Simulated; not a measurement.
**Run report: YSi2, single-point calculation**

System: YSi2 (C2/c, 6 atoms in the cell).
Method: DFT PBE, scalar-relativistic, plane waves, PAW, no spin polarisation.

The structure derives from a Materials Project entry. It belongs to a series of runs on one base structure; here: the base's level on the hybrids' mesh. Figures and captions count atoms from 1; the log counts them from 0 in places.

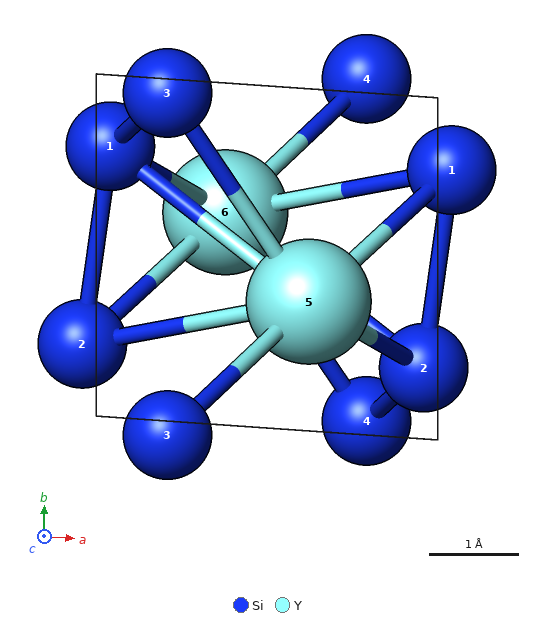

**Figure 1.** The input geometry (ball-and-stick view of the cell of the calculation, along the c axis; atoms are numbered from 1 in the order of the input). An atom can appear more than once, as a periodic image. Near neighbours in the periodic cell (some may lie outside the picture): Si has 3 Si at 2.35 to 2.37 Å and 6 Y at 3.04 to 3.14 Å; Y has 12 Si at 3.04 to 3.14 Å.

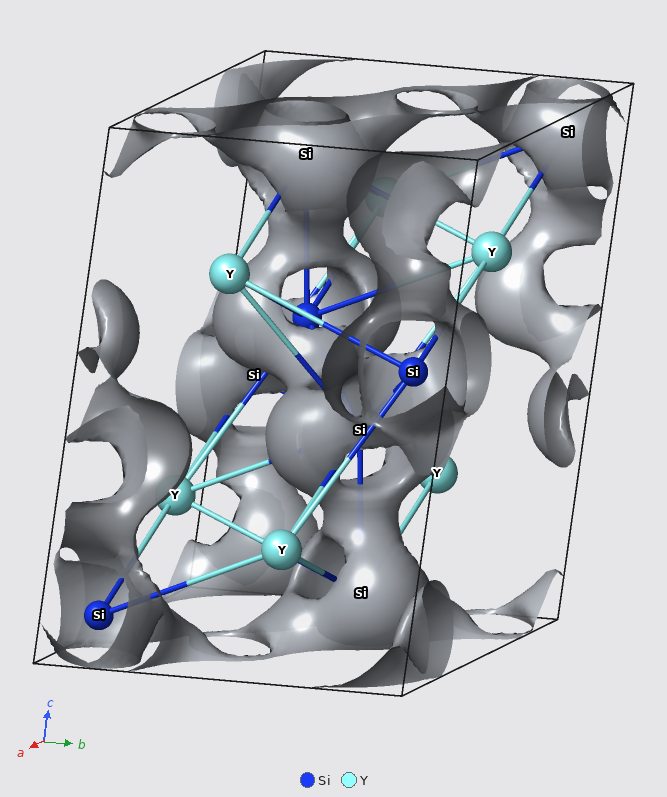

**Figure 2.** Isosurface of the electron localisation function at 0.7 (grey), seen slightly off an axis. Only the valence region is drawn (cores and ρ < 0.01 e/Å³ removed). Sticks mark near contacts. The outline is the cell set on symmetry axes. Values along the shortest contacts: Y–Si (3.04 Å): the ELF peaks at about 0.70 in the valence shell of Si, 1.0 Å from its nucleus, and drops to about 0.10 between the two atoms (a polar contact without a shared pair, in a metal). The fields are those of the smooth PAW valence density.

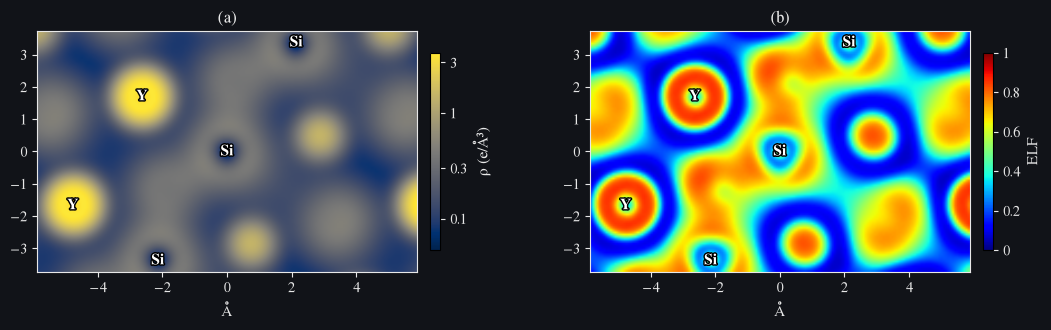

**Figure 3.** (a) valence electron density; (b) ELF on the (111) plane of the conventional cell. Y–Si (3.14 Å): ρ is about 0.16 e/Å³ halfway; the ELF peaks at about 0.65 in the valence shell of Si, 1.0 Å from its nucleus, and drops to about 0.10 between the two atoms (a polar contact without a shared pair, in a metal). Away from the nuclei the density in this plane falls to 0.08 e/Å³ at its lowest. The strong features right at Y lie inside the PAW spheres (semicore, d or f shells) and say nothing about bonding.

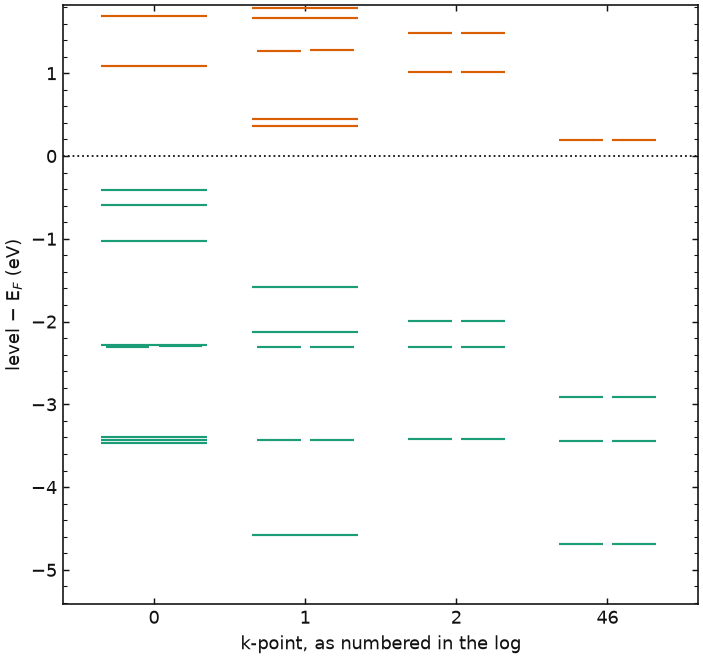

**Figure 4.** Kohn–Sham levels near the Fermi level (dotted) at the few k-points that the log prints; levels within 0.02 eV of each other stand side by side. The system is metallic on the full mesh.

The input and output of the run follow.

### Input
```yaml
crystal:
  lattice:
    - [2.8240126574, -2.8294128969, -0.0057116127]
    - [2.8240126574, 2.8294128969, -0.0057116127]
    - [-2.7346108324, 0.0, 7.2147176371]
  atoms:
    - { symbol: Si, position: [0.0409944122, 0.7915761019, 0.5854397196] }
    - { symbol: Si, position: [0.9590055878, 0.2084238981, 0.4145602804] }
    - { symbol: Si, position: [0.2084238981, 0.9590055878, 0.9145602804] }
    - { symbol: Si, position: [0.7915761019, 0.0409944122, 0.0854397196] }
    - { symbol: "Y", position: [0.6221129886, 0.3778870114, 0.75] }
    - { symbol: "Y", position: [0.3778870114, 0.6221129886, 0.25] }
basis:
  ecutwfc: 420
  ecutrho_ratio: 4
kpoints:
  mp_grid: { grid: [6, 6, 4] }
hamiltonian:
  xc: pbe
scf:
  occupations: { method: gaussian, width: 0.05 }
output:
  forces: true
  stress: true
  eigenvalues: true
  populations: true
  write_density: true
  write_potential: true
  elf: true
  volumetric_format: npy
```

Launched with:
```bash
dft run input.yaml --threads 4 --pin off --max-ram 8192MiB --backend cpu --events-out ev --progress --plain --runs-dir out
```

### The program's output
```
Engine: dft, aarch64-unknown-linux-gnu
Pseudopotentials: kind: paw
Pseudopotential: Si, paw, valence charge 4, recommended cutoff 420 eV (normal), Si.paw
Pseudopotential: Y, paw, valence charge 11, recommended cutoff 420 eV (normal), Y.paw
Functional definition: PBE
  parameter kappa = 0.804
  parameter beta = 0.06672455060314922
  exchange = pbe_x(kappa = kappa, mu = beta*pi^2/3)
  correlation = pbe_c(beta = beta)
Crystal: 6 atoms, lattice volume = 115.207 Å³
Basis set: ecut = 420 eV, 2221 PW (Γ), exchange–correlation on 54×54×108 points (8 copies of the dense FFT grid, shifted against one another)
Bands: 25, of which v1, the nominal top of the filled ones, is band 19 counted from 1 (18 counted from 0)
Symmetry: 4 space group operations
Space group: C2/c (ITA 15), of the structure as read, at distance tolerance 4.9e-5 Å
k-points: 47 of 144
Non-local potential: Si, projectors of the file, l = 0: 2, l = 1: 2, l = 2: 2
Non-local potential: Y, projectors of the file, l = 0: 3, l = 1: 2, l = 2: 2, l = 3: 1
PAW form: soft (Blöchl's): semilocal exchange-correlation on the pseudo side does not see the compensation charge
PAW one-centre angular grid: Si, 110 points (default); XC on 64 Gauss nodes
PAW one-centre angular grid: Y, 590 points (default); XC on 64 Gauss nodes
Initial density: superposition of atomic densities (neutral atoms: chi_scale 0, normalization atom), corrected by the library's trained network
Initial wavefunctions: pseudopotential atomic-orbital guess
Functional: x = pbe(κ = 0.804, μ = 0.2195149727645171), c = pbe(β = 0.06672455060314922)
SCF iter   1: F=—  HF=-10243.924119 eV  |F-HF|=—  |Δ(HF+E_count)|=         —  Δρ=1.56e-3  dr2=3.30e-3  ethr=1.77e-3  ⟨swp⟩=6.5  Hψ=6130  notcnv=0
preconditioner: auto → Kerker (q_TF=auto, 2.268 Å⁻¹)  [metal: Δε(μ)=0.052 eV  Ē_g=6.719 eV  σ=0.050 eV  W_gap=0.49  n_scr=24 (ndim 8)  ℏωp=16.2 eV  f_vac=0.000  D(μ)=1.88/eV (n_scr^D=10)]
SCF iter   2: F=—  HF=-10243.922345 eV  |F-HF|=—  |Δ(HF+E_count)|=   1.77e-3  Δρ=9.22e-4  dr2=1.22e-3  ethr=8.69e-6  ⟨swp⟩=2.2  Hψ=2273  notcnv=0
SCF iter   3: F=—  HF=-10243.922199 eV  |F-HF|=—  |Δ(HF+E_count)|=   1.45e-4  Δρ=1.27e-4  dr2=1.84e-5  ethr=3.22e-6  ⟨swp⟩=2.0  Hψ=1574  notcnv=0
SCF iter   4: F=—  HF=-10243.922201 eV  |F-HF|=—  |Δ(HF+E_count)|=   1.62e-6  Δρ=5.52e-5  dr2=3.35e-6  ethr=4.83e-8  ⟨swp⟩=2.5  Hψ=1860  notcnv=0
iter 5 did not close the SCF: its close was put off for the readings that it lacked (scf_convergence_deferred on its scf_iter line)
SCF iter   5: F=-10243.922201 eV  HF=-10243.922201 eV  |F-HF|=5.03e-9  |Δ(HF+E_count)|=   2.48e-7  Δρ=6.32e-6  dr2=3.88e-8  ethr=8.81e-9  ⟨swp⟩=2.5  Hψ=1770  notcnv=0
SCF iter   6: F=-10243.922201 eV  HF=-10243.922201 eV  |F-HF|=9.53e-10  |Δ(HF+E_count)|=   1.04e-8  Δρ=1.94e-6  dr2=3.66e-9  ethr=1.02e-10  ⟨swp⟩=9.6  Hψ=7450  notcnv=0
SCF 1 converged in 6 iterations: F = -10243.922201 eV  dr2 = 3.66e-9
  greatest PAW one-centre occupation: 0.992 electrons in one spin orbital (limit 2), on the Y atom at site 5 (counted from 0), in its partial waves of l = 0
SCF converged after 6 iterations
Free energy (F): -10243.922201 eV
Harris-Foulkes:  -10243.922201 eV  (|F-HF|=9.53e-10)
Internal energy: -10243.919890 eV  (E = F + TS)
E sigma→0 (E₀):  -10243.921046 eV
Entropy (-TS):   -0.002311 eV (-0.385 meV/atom)
Fermi energy:    10.860577 eV
--- Per-component energies (eV) ---
  E_band       = -137.994226
  E_kinetic    = 778.941811
  E_local      = -1214.530655  (includes V_loc(G=0)·N_el)
  E_nonlocal   = 202.465680
  E_hartree    = 401.509332
  E_xc         = -572.537108
  E_vxc        = -592.148730  (∫ρ·V_xc dr)
  E_paw        = -7701.355967  (= ΣΔE_a)
  E_vpaw       = -115.741592  (= ΣTr[D̂ρ^β])
  E_aug_tail   = 0.000031  (compensation charges beyond the density's cutoff)
  E_ewald      = -2138.413014
  E_smearing   = -0.002311  (= −TS)
  E_closure    = 0.000000  (closes the sum)
  Σ components = -10243.922201   (vs F -10243.922201, Δ=0.00e0)
--- Forces (eV/Å), atoms counted from 1 ---
  atom   1  Si     0.00631975     0.00916188     0.00706813
  atom   2  Si    -0.00631975    -0.00916188    -0.00706813
  atom   3  Si    -0.00631975     0.00916188    -0.00706813
  atom   4  Si     0.00631975    -0.00916188     0.00706813
  atom   5  Y      0.00000000    -0.00012521     0.00000000
  atom   6  Y      0.00000000     0.00012521    -0.00000000
  max |Σ_I F_I| component: 3.47e-18 eV/Å
--- Stress (GPa, compression-positive) ---
        0.314714       0.000000       0.022822
        0.000000       0.343315      -0.000000
        0.022822      -0.000000       0.303943
  P = ⅓ Tr σ = 0.3207 GPa (3.207 kbar)
--- Band table (eV; the first three rows and the last of 47) ---
  k-point 0: bands = ["-31.8110", "-31.8030", "-11.9744", "-11.8214", "-11.8040", "-11.8009", "-11.7992", "-11.7967", "-1.1757", "1.0340", "2.1486", "7.3984", "7.4274", "7.4628", "8.5585", "8.5629", "8.5821", "9.8315", "10.2698", "10.4529", "11.9527", "12.5500", "12.7224", "12.7297", "12.7315"]
  k-point 1: bands = ["-31.8098", "-31.8042", "-11.9524", "-11.8440", "-11.8102", "-11.8097", "-11.7908", "-11.7905", "-0.9936", "0.3378", "3.0845", "6.2858", "7.4310", "7.4345", "8.5546", "8.5587", "8.7354", "9.2805", "11.2268", "11.3119", "12.1334", "12.1372", "12.5281", "12.6522", "13.2402"]
  k-point 2: bands = ["-31.8070", "-31.8070", "-11.8987", "-11.8987", "-11.8137", "-11.8137", "-11.7870", "-11.7870", "-0.4673", "-0.4673", "4.6090", "4.6090", "7.4404", "7.4404", "8.5523", "8.5523", "8.8676", "8.8676", "11.8805", "11.8805", "12.3503", "12.3503", "12.9259", "12.9259", "13.1757"]
  k-point 46: bands = ["-31.7949", "-31.7949", "-11.9282", "-11.9282", "-11.9176", "-11.9176", "-11.8462", "-11.8462", "1.1166", "1.1166", "3.1612", "3.1612", "6.1686", "6.1686", "7.4148", "7.4148", "7.9511", "7.9511", "11.0508", "11.0508", "13.0182", "13.0182", "14.4812", "14.4812", "14.7260"]
--- Löwdin populations: 6 sites ---
  site symbol       q [e]
     0     Si      4.1038
     1     Si      4.1038
     2     Si      4.1038
     3     Si      4.1038
     4      Y     10.6301
     5      Y     10.6301
  spilling = 0.008540 (of n_electrons = 38.000000)
```

### File populations.tsv
```
# site	symbol	l	j	q
# orbitals = lowdin
# n_electrons = 38.000000
# spilling = 0.008540
0	Si	0_3S	-	1.195256
0	Si	1_3P	-	2.908563
1	Si	0_3S	-	1.195256
1	Si	1_3P	-	2.908563
2	Si	0_3S	-	1.195256
2	Si	1_3P	-	2.908563
3	Si	0_3S	-	1.195256
3	Si	1_3P	-	2.908563
4	Y	0_4S	-	1.967149
4	Y	0_5S	-	0.334308
4	Y	1_4P	-	5.982346
4	Y	2_4D	-	2.346302
5	Y	0_4S	-	1.967149
5	Y	0_5S	-	0.334308
5	Y	1_4P	-	5.982346
5	Y	2_4D	-	2.346302
```

### Key numbers

- outcome: converged
- space group (tolerance 0.01 Å): C2/c (15)
- electrons treated: 38
- free energy: −10243.9222 eV
- Fermi energy: 10.861 eV
- gap on the k-point mesh: none (metallic)
- pressure: 0.32 GPa
- largest force (length of the vector): 0.013 eV/Å
- hardware: 4 threads of Arm Neoverse V1, 24 GiB of memory available, shared host
- wall time: 3.5 s (CPU time 13 s)
- peak memory: 0.46 GiB
